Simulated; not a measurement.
**CaMg₂As₂: density, localisation and related maps**

The calculation's input:

```
crystal:
  lattice:
    - [4.2581660176, 0.0, 0.0]
    - [-2.1290830088, 3.6876799448, 0.0]
    - [0.0, 0.0, 7.280923477]
  atoms:
    - { symbol: Ca, position: [0.0, 0.0, 0.0] }
    - { symbol: Mg, position: [0.3333333333, 0.6666666667, 0.6346183247] }
    - { symbol: Mg, position: [0.6666666667, 0.3333333333, 0.3653816753] }
    - { symbol: As, position: [0.3333333333, 0.6666666667, 0.2465053051] }
    - { symbol: As, position: [0.6666666667, 0.3333333333, 0.7534946949] }
basis:
  ecutwfc: 520.0
kpoints:
  mp_grid: { grid: [9, 9, 4] }
hamiltonian:
  xc: pbesol
scf:
  occupations: { method: gaussian, width: 0.05 }
output:
  forces: true
  stress: true
  eigenvalues: true
  write_density: true
  write_potential: true
  elf: true
  volumetric_format: npy
```

Command:

```sh
dft run input.yaml --threads 1 --pin off --max-ram 2048MiB --backend cpu --events-out ev --progress --plain --runs-dir out
```

Below, planes, directions and counts refer to the conventional cell (a = 4.26 Å, b = 4.26 Å, c = 7.28 Å, α = 90.00°, β = 90.00°, γ = 120.00°).

Space group P-3m1; changed on purpose from its base cell (mode 5 frozen in at +0.000 Å, strain +e along z and -e/2 along x and y +0.0350).

These are results of an electronic-structure code, DFT PBEsol, scalar-relativistic, plane waves, PAW, not measurements.

Core electrons are frozen (PAW), and the valence fields are smoothed inside the atomic spheres.

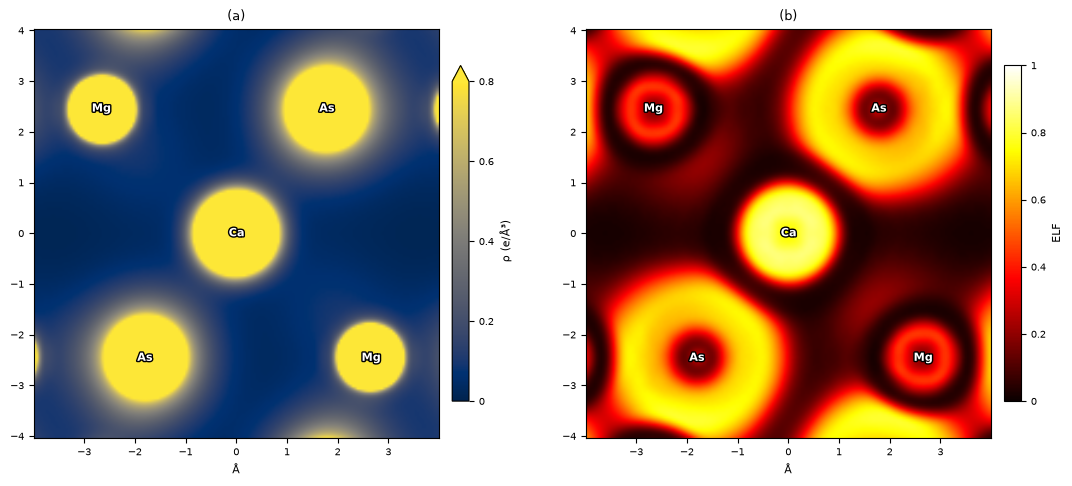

Figure 1. (a) valence pseudo-density; (b) ELF on the (110) plane of the conventional cell.

Q: What do the fields say about this system?

A: Atoms in the plane: Ca, Mg and As. Ca–As (3.04 Å): ρ at the midpoint is about 0.16 e/Å³, with its minimum of 0.14 e/Å³ about 1.4 Å from Ca; the ELF peaks at about 0.75 in the valence shell of As, 1.2 Å from its nucleus, and is about 0.35 at the midpoint. Between the atoms the lowest density in this plane is 0.02 e/Å³. The features right at Ca lie inside the PAW spheres, where the map follows smoothed inner orbitals and isn't to be read closely.

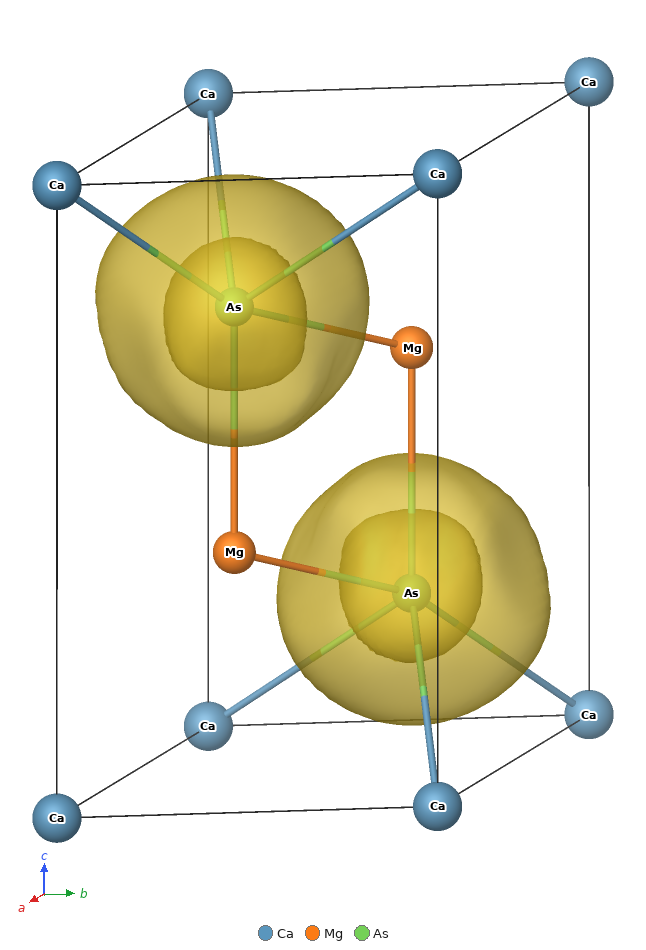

Figure 2. Isosurface of the ELF at 0.65 (yellow), seen slightly off an axis. Core shells and regions of very low density are left out. Sticks mark near contacts.

Q: Describe the localisation domains.

A: At this value the surface marks out two regions wrapped around As (the valence shell of each), counted in one cell of 5 atoms. Regions shared between cells count once. Profiles from the grid: Mg–As (2.61 Å): the ELF peaks at about 0.80 in the valence shell of As, 1.2 Å from its nucleus, and is about 0.75 at the midpoint.

Q: Metal or insulator at this level of theory?

A: It is gapped, with a Kohn–Sham gap of 1.4 eV on the k-point mesh, an upper bound to the gap of this method.

Timing: the PBEsol single point behind this (5 atoms in its input) took 9.6 s (wall time) on one thread of AMD EPYC 9R14 (Zen 4), with a peak memory of 0.55 GiB. The host was shared, so the time is rough. The program was a development build.
